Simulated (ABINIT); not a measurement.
System: ZrN, space group Fm-3m (No. 225).

Input file:
```
ndtset 7
getwfk -1
scalecart1 3*0.9795861087
scalecart2 3*0.9864848297
scalecart3 3*0.9932883884
scalecart4 3*1.0000000000
scalecart5 3*1.0066227096
scalecart6 3*1.0131594038
scalecart7 3*1.0196128224

pp_dirpath "./"
pseudos "Zr.LDA_PW-JTH.xml, N.LDA_PW-JTH.xml"

acell 3*1.0 Angstrom
rprim
     0.0000000000     2.3000000000     2.3000000000
     2.3000000000     0.0000000000     2.3000000000
     2.3000000000     2.3000000000     0.0000000000
ntypat 2
znucl 40 7
natom 2
typat 1 2
xred
     0.5000000000     0.5000000000     0.5000000000
     0.0000000000     0.0000000000     0.0000000000

ecut 25.0
pawecutdg 47.0

kptopt 1
ngkpt 10 10 10
nshiftk 1
shiftk 0.0 0.0 0.0

ixc 7

nband 13
occopt 3
tsmear 0.00183747

nstep 100
tolvrs 1.0e-9

iomode 3
prtwf 1
prtden 0
prteig 0
prtebands 0
```

Run as:
```bash
abinit run.abi > log 2>&1
```

How it was computed, with ABINIT 10.8.3: plane-wave DFT, no spin polarisation; energies at scaled volumes of the given cell, shape and fractions fixed, counted from the fit's minimum, third-order Birch-Murnaghan fit. Level: LDA.

k mesh 10×10×10; occupations Fermi–Dirac; smearing width 0.05 eV; potentials JTH PAW LDA v2.0; wave cutoff 680.3 eV; program settings ecut fine grid 1278.94 eV.

Predict the energy against volume. The volume takes the values 11.44, 11.68, 11.92, 12.17, 12.41, 12.65, 12.90 Å³/atom.

A third-order Birch–Murnaghan fit gives V0 = 11.57 Å³/atom, B0 = 283 GPa and B′ = 4.3. The energy is 1 meV/atom at volume 11.44 Å³/atom and 111 meV/atom at 12.90 Å³/atom; the lowest computed point is at volume 11.68 Å³/atom (1 meV/atom), and no other minimum shows.

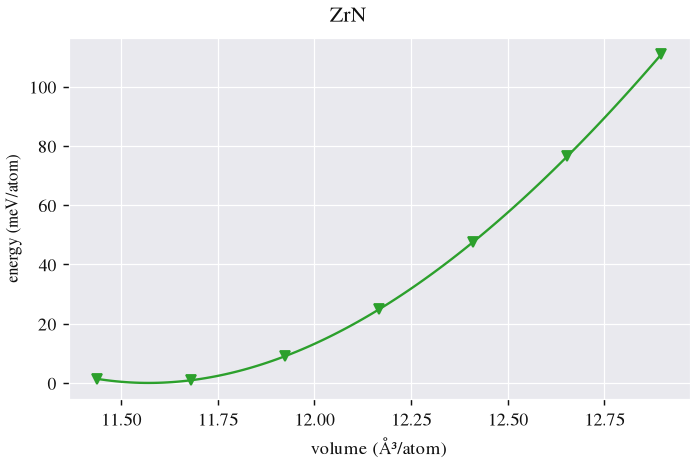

Keep in mind: pressures at fixed basis lie under the slope of the energies; the cutoff is too low for a sound stress, which is left out.

Cost: the LDA equation of state behind this (2 atoms in its input) took 2.2 min of wall time on one thread of Arm Neoverse V1. The host was shared, so the time is rough.
